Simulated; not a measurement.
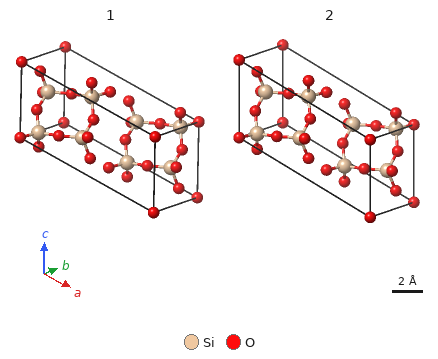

Two geometries of solid SiO₂ (set up in C2/c), drawn at one scale. One is the start of a relaxation, the other its converged end. A ball-and-stick model of the conventional cell (2 times the calculation's cell), seen slightly off an axis. Lengths and directions refer to the drawn axes.

The calculation used DFT LDA, scalar-relativistic, plane waves, PAW. (plane-wave cutoff 420 eV; k-point mesh 6 × 6 × 6; occupations gaussian; smearing width 0.02 eV; no spin polarisation; cell relaxed at fixed a, b, gamma; force threshold 0.008 eV/Å; at most 40 steps)

Which geometry has the lower energy?

Structure 1 is the relaxed one. Case: biaxial strain in the a-b plane of -2.0 %; c and atoms relaxed. The largest moves relative to the cell, 0.15 Å, are those of O atoms. Largest moves by element: O 0.15 Å, Si 0.06 Å. The drawn cell changes as follows: a unchanged at 10.607 Å, b unchanged at 8.696 Å, c 5.254 → 5.128 Å (−2.4 %), β 118.1° → 114.9°; the volume changes by +0.4 %. Some distances before and after: O–Si 1.569 → 1.608 Å, O–Si 1.625 → 1.606 Å. Among the angles between lasting bonds that change: Si–O–Si 149.3° → 145.2°. The space group stays C2/c (No. 15). After 7 accepted moves (12 points after the start) the energy has fallen by 18.5 meV per atom. Largest force component: 1.2 eV/Å at the start, 0.0006 eV/Å at the end. Pressure: 3.12 GPa at the start and 0.00 GPa at the end. The line search rejected the trial steps at points 6, 10 of the run, counted from 0. The SCF was repeated 3 times at an unchanged geometry on a basis and grid sized afresh for the cell, which shifted the energy by 1.1 meV per atom at most. Cost: 4.2 min on 2 threads of Arm Neoverse V2, with other jobs on the host, peak memory 0.75 GiB.
